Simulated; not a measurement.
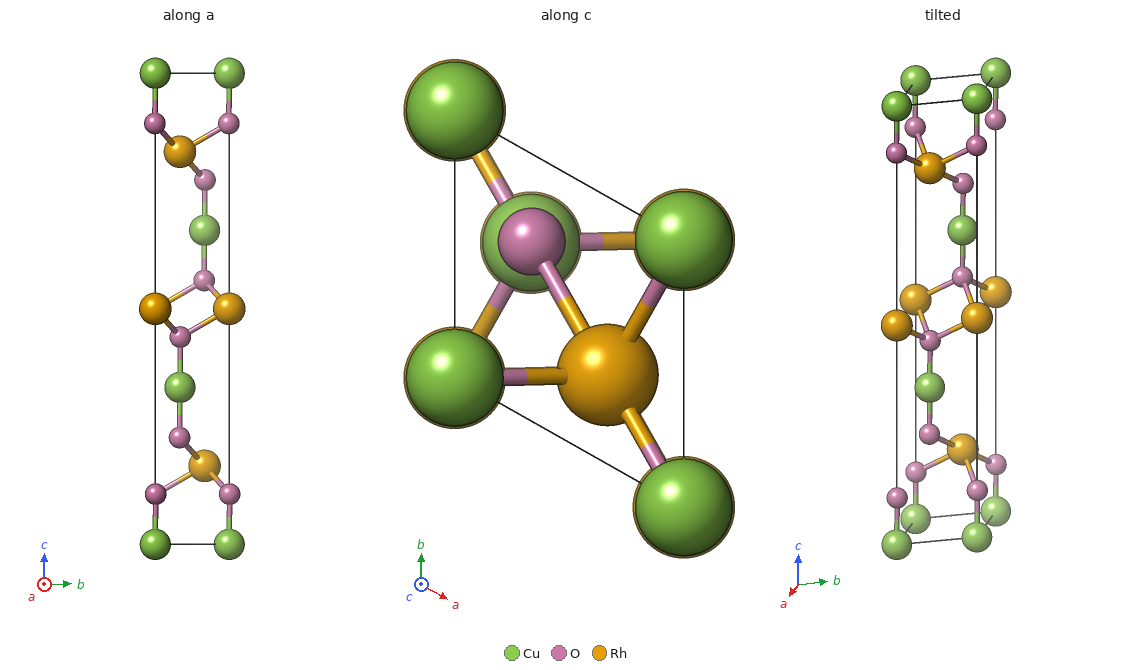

Ball-and-stick model, viewed along the a axis, along the c axis and slightly off an axis. One drawn cell (a repeat of the simulation cell) is framed, with atoms on its boundary repeated.

Cell dimensions are a = 3.021 Å, b = 3.070 Å, c = 17.023 Å, α = 90.00°, β = 90.00°, γ = 119.48°.

**Determine the stoichiometry.**

CuRhO₂. The cell holds 3 Cu, 3 Rh, 6 O, counting shared atoms by their share.

**Describe the environment of the Cu atoms.**

Two O in a linear arrangement at about 1.8 Å. Not all metal-metal contacts are counted.

**In how many dimensions do the bonds extend?**

The bonds build a three-dimensional framework.

**If the small displacements are ignored, what structure is it?**

Strictly the space group is C2/m (No. 12, within 0.01 Å). It is a distorted form of a rhombohedral (trigonal R) structure, space group R-3m (No. 166) within 0.25 Å: delafossite (3R) type.

Source of the structure: a structure listed in the Materials Project. The cell was then strained or its atoms displaced on purpose. It was run through an electronic-structure code as a DFT input.

At this level of theory the run's own cell isn't at rest (compressed, at 9 GPa), so its distances can differ from those at equilibrium, the more so the softer the solid.

Run time: the PBE single point behind this (4 atoms in its input) took 5.4 s of wall time on 4 threads of Arm Neoverse V2, with a peak memory of 0.52 GiB. Launch command: `dft run input.yaml --threads 4 --pin off --max-ram 4608MiB --backend cpu --events-out ev --progress --plain --runs-dir out`. The host was shared, and the program was a development build.
